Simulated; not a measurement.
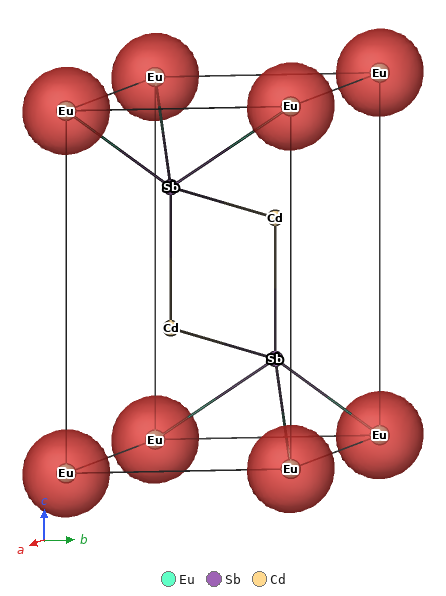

EuCd$_{2}$Sb$_{2}$. Isosurfaces of the magnetisation density (up minus down) at +0.2 (red) and −0.2 e/Å³ (blue), seen slightly off an axis. Sticks mark near contacts.

Space group P-3m1; a cell that goes back to a database of computed crystals (as listed there, or changed since), not necessarily the ambient phase; computed pressure about −4 GPa in this cell; no Hubbard U on the f states and no spin–orbit coupling; spin-polarised.

Method: Kohn-Sham DFT of a periodic cell, LDA, built-in PAW.

Question: Describe the spin distribution.

Answer: The largest spin moments sit on Eu: +6.8 μB in one cell of 5 atoms: parallel main moments, as the calculation's own cell holds one site of this kind. The cell of the calculation (5 atoms) carries 7.0 μB of net spin moment. Only one sign reaches the isovalue.

The LDA band structure behind this (5 atoms in its input) took 31 s (wall time) on 2 threads of Intel Xeon 6975P-C (Granite Rapids), with a peak memory of 1.2 GiB. The host was shared with other jobs. The program was a development build.
